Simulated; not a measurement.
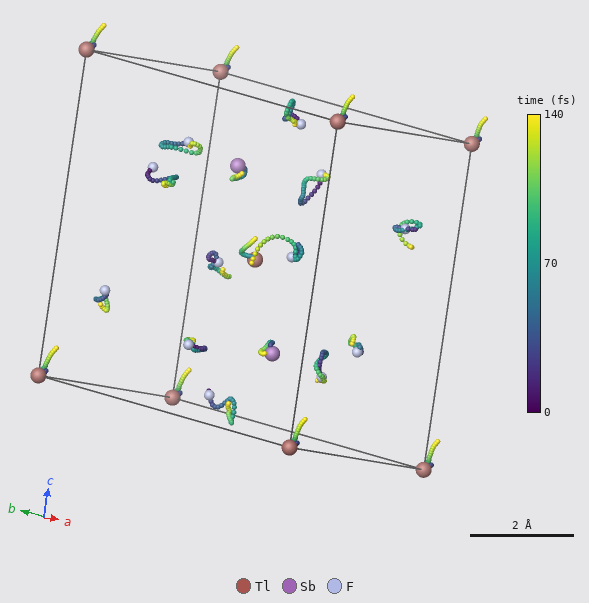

A Born-Oppenheimer molecular dynamics run of a 16-atom cell of TlSbF$_{6}$ (set up in R-3m), 140 fs long. Dots mark each atom's position at evenly spaced times, coloured by time; spheres stand at the starting positions. Seen from a free direction in the simulation cell.

These are results of DFT PBEsol, scalar-relativistic, plane waves, PAW, not measurements. Run with plane-wave cutoff 420 eV; k-point mesh 2 × 2 × 2; Fermi-Dirac smearing 0.224 eV; volume 1.1 times that of the reference cell; Langevin thermostat and barostat (NPT); set temperature 2600 K; time step 4 fs; friction 0.02 per fs; target pressure 0 GPa.

Q: How do the atoms move?

A: Root-mean-square distances from the starting positions over the second half, with the common drift of all atoms taken out: F 0.40 Å, Tl 0.37 Å, Sb 0.23 Å. The run lasts only 140 fs, too short to tell vibration from diffusion. Over the second half the temperature averages 2335 K (spread ±304 K). The potential energy still changes at the end, so equilibrium isn't shown. The potential energy in the second half lies on average 201 meV per atom above the first frame. The mean pressure there is 1.4 GPa. The volume ends −3.0 % from the start. The time step of 4 fs is long for the fastest vibrations here (lightest element fluorine).

Cost: the PBEsol dynamics run behind this (16 atoms in its input) took 3.7 min of wall time on 4 threads of Arm Neoverse N1, with a peak memory of 0.91 GiB. Command: `dft run input.yaml --threads 4 --pin off --max-ram 5120MiB --backend cpu --events-out ev --progress --plain --runs-dir out`. The host was shared with other jobs. The program was a development build.
